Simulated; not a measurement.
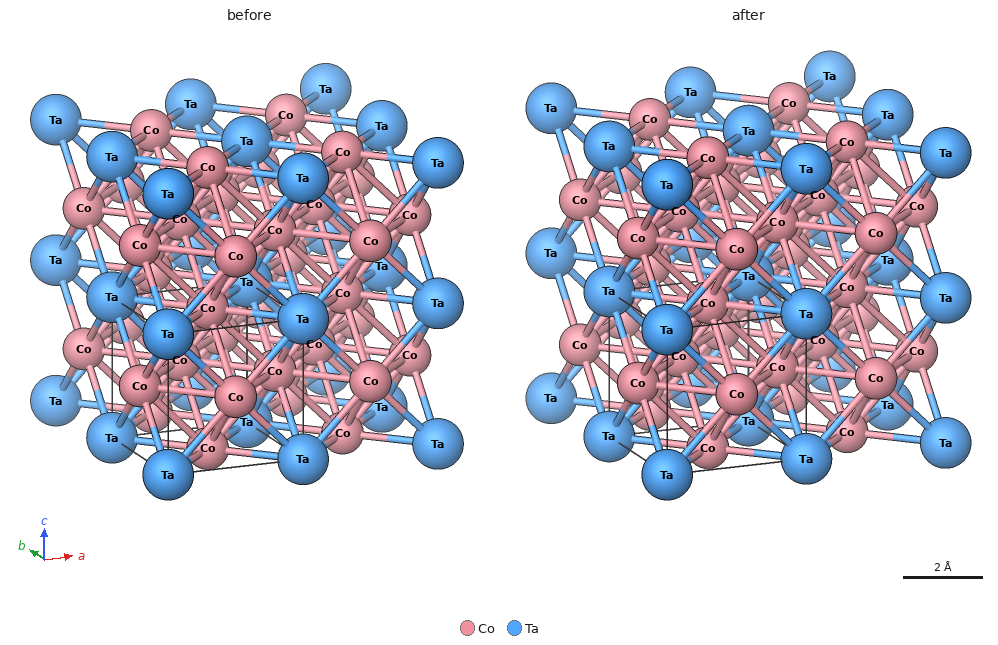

Left: a symmetric starting cell of TaCo$_{3}$ (made from another compound by putting Co in place of Ti). Right: the same structure after one change, at the same scale. The picture is a ball-and-stick view of the cell of the calculation, repeated 2 × 2 × 2 with one cell outlined, seen slightly off an axis.

Theory: DFT PBEsol, scalar-relativistic, plane waves, PAW. Settings: plane-wave cutoff 420 eV; k-point mesh 12 × 12 × 12; occupations gaussian; smearing width 0.1 eV; collinear spin.

What was changed?

All lengths are scaled by +3.2 % (volume +9.9 %), the atoms keeping their fractional coordinates. No relaxation follows. The starting cell wasn't computed here and needn't be at equilibrium, so the pressure needn't be due to the change alone.

And its effect?

The pressure is −34.7 GPa (not all of it need come from the change, since the unchanged cell can be under pressure at this level too). All forces vanish by symmetry. Among the bonded contacts that change: Co–Ta 2.647 → 2.732 Å, Co–Co 2.647 → 2.732 Å. The space group stays Pm-3m (No. 221).

The PBEsol single point behind this (4 atoms in its input) needed 77 s (wall time) on one thread (processor not recorded). Launch command: `dft run input.yaml --threads 1 --pin off --max-ram 1331MiB --backend cpu --events-out ev --progress --plain --runs-dir out`. The program was a development build.
